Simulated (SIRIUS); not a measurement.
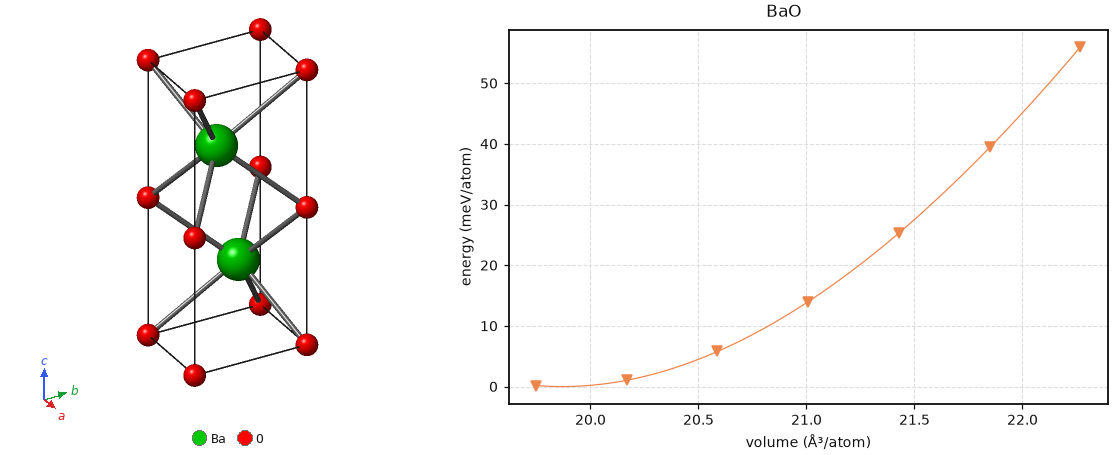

The plot gives the computed energy against volume for BaO, space group P6_3/mmc (No. 194). The conventional cell is drawn beside the plot.

Cell as given: a = 3.819 Å, b = 3.819 Å, c = 6.654 Å, α = 90.00°, β = 90.00°, γ = 120.00°; 4 atoms.

Calculation (SIRIUS 7.12.0): all-electron LAPW DFT, no spin polarisation; energies at scaled volumes of the given cell, shape and fractions fixed, counted from the fit's minimum, third-order Birch-Murnaghan fit. Level: PBEsol.

k mesh 8×8×4; occupations Fermi–Dirac; smearing width 0.05 eV; potentials all electron FP LAPW; program settings basis apw+lo standard, gk cutoff 4.5 1/bohr, pw cutoff 23 1/bohr.

> Give the fitted equation-of-state parameters.

A third-order Birch–Murnaghan fit gives V0 = 19.87 Å³/atom, B0 = 75.7 GPa and B′ = 4.3.

Caveats: shape and atomic fractions are frozen while scaling, which makes layered, chain and framework solids too stiff.

Timing: the PBEsol equation of state behind this (4 atoms in its input) took 42 min of wall time on 2 threads of Arm Neoverse V1. The host was shared, so the time is rough.
